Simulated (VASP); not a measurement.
System: GaSe, space group R3m (No. 160), 4 atoms in the primitive cell; a = 3.774 Å, c = 26.114 Å (hexagonal axes). Starting point: LDA, VASP PAW LDA potentials, release 64 (Se_GW, Ga_d_GW), no spin polarisation, no spin-orbit coupling, 4×4×4 k mesh, 450 eV cutoff, Gaussian smearing of 0.01 eV (VASP 6.6.1). Many-body step: G0W0 with GW iterations 1, cutoff of the response function 70 eV, frequency points 50 and empty bands 142.

In LDA the smallest gap over these k points is 1.11 eV, with direct gaps of 1.11 eV at Z, 2.64 eV at Γ and 3.23 eV at F.

Q: What does G0W0 give?

A: Over the k points that were corrected, the smallest gap goes from 1.11 eV in LDA (direct at Z) to 2.22 eV in G0W0 (direct at Z), a change of +1.11 eV (+100 %). Counted from the valence top, the lowest empty level moves by +1.11 eV at Z, +1.16 eV at Γ and +0.95 eV at F; over the 13 points that were corrected the shifts run from +0.68 to +1.16 eV: a spread of 0.48 eV on a mean of 0.88 eV, so one scissor shift doesn't describe this level. The top filled level also moves against the valence top, by −0.14 eV at (−0.25, 0.25, 0.25). Down to 3.3 eV under the top, the filled levels drop by about 0.06 eV more for each eV of depth, so the valence band is stretched by about 6 %.

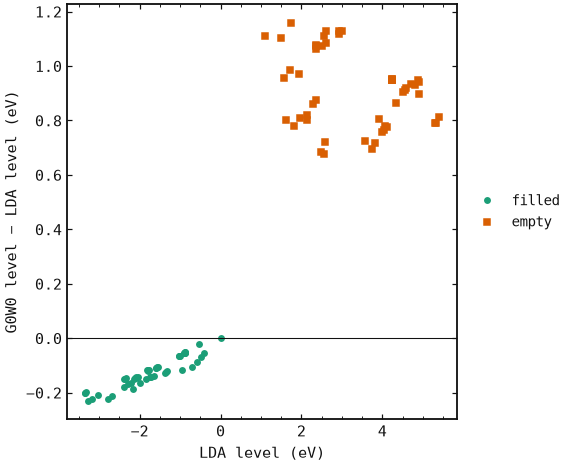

Change of each level from LDA to G0W0 against its LDA energy, both sets counted from their own valence top.

| k point | LDA direct gap (eV) | G0W0 direct gap (eV) |
| --- | --- | --- |
| Z | 1.11 | 2.22 |
| Γ | 2.64 | 3.85 |
| F | 3.23 | 4.32 |

The k mesh is coarse (spacing up to 0.48 Å⁻¹), so the values aren't converged. Bands, screening cutoff and mesh are small and nothing is extrapolated, so the quasiparticle values aren't converged. Spin-orbit coupling is left out, which matters for Se. Most measured crystals of this composition in the Crystallography Open Database have another space group (No. 187). The cell was derived from a database entry in an earlier step, so it needn't be the measured one.

Cost: the VASP run behind this (4 atoms in its input) needed 53 min (wall time) on one MPI rank of Intel Xeon 6975P-C (Granite Rapids). Launch command: `mpirun -np 1 vasp_std > vasp.out`. The host was shared with other jobs.
